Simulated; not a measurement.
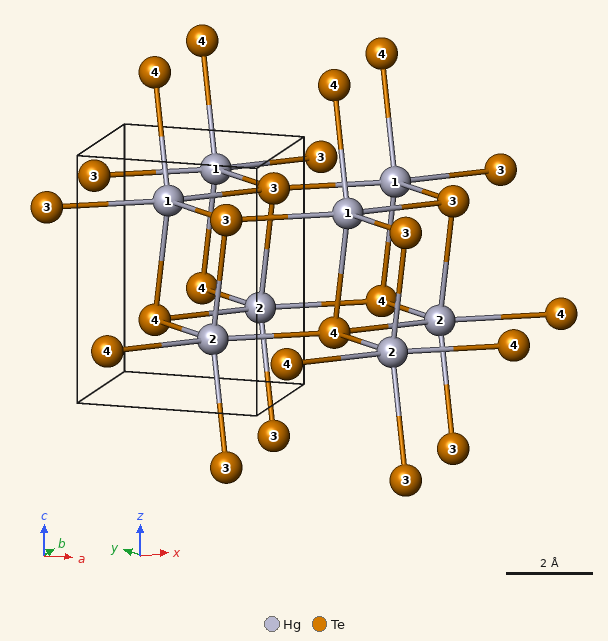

A scan of crystalline HgTe (Cmcm): the cell is strained in shear in the xz plane, with the atoms kept at their fractional coordinates. x, y and z are the Cartesian axes of the input. The picture shows the reference cell. Style: ball-and-stick. Shown: the cell of the calculation, repeated 2 × 2 × 1 with one cell outlined, slightly off an axis.

Computed with an electronic-structure code, DFT PBE, scalar-relativistic, plane waves, PAW. Set-up: plane-wave cutoff 420 eV; k-point mesh 10 × 10 × 8; occupations gaussian; smearing width 0.15 eV; no spin polarisation. Energies (free energies at the smearing named) are counted from the relaxed crystal.

```
CELL_PARAMETERS angstrom
2.96643 -3.47839 0.00000
2.96643 3.47839 0.00000
0.00000 0.00000 5.87818
ATOMIC_POSITIONS crystal
Hg 0.33194 0.66806 0.75000
Hg 0.66806 0.33194 0.25000
Te 0.77075 0.22925 0.75000
Te 0.22925 0.77075 0.25000
```

> What energies does the calculation give (the strain: −0.0600, −0.0450, −0.0300, −0.0150, 0.0000, 0.0075, 0.0150, 0.0225, 0.0300, 0.0375, 0.0450, 0.0525, 0.0600)?

```csv
engineering shear strain,energy change (meV/atom)
−0.0600,4.84
−0.0450,2.72
−0.0300,1.21
−0.0150,0.30
0.0000,0.00
0.0075,0.08
0.0150,0.30
0.0225,0.68
0.0300,1.21
0.0375,1.89
0.0450,2.72
0.0525,3.71
0.0600,4.84
```

Points that are alike by symmetry were computed once.

Of the computed points the lowest is at the strain 0.00, 0.00 meV/atom. The curvature at zero strain, (1/V) d²E/dε², is about 14 GPa; it is C₅₅ with clamped ions. The distortion takes the space group from Cmcm to C2/c. At the strain −0.06 the cell of the drawing goes a 4.572 → 4.572 Å, b 4.572 → 4.572 Å, c 5.878 → 5.881 Å, α 90.0° → 92.2°, β 90.0° → 92.2°.

Cost: 9 of the runs behind this (PBE single point; inputs of 4 atoms) took 17 to 27 s of wall time each (median 19 s), on one thread of AMD EPYC 9R45 (Zen 5). Launch command: `dft run input.yaml --threads 1 --pin off --max-ram 2560MiB --backend cpu --events-out ev --progress --plain --runs-dir out`. The hosts were shared, and the program was a development build.
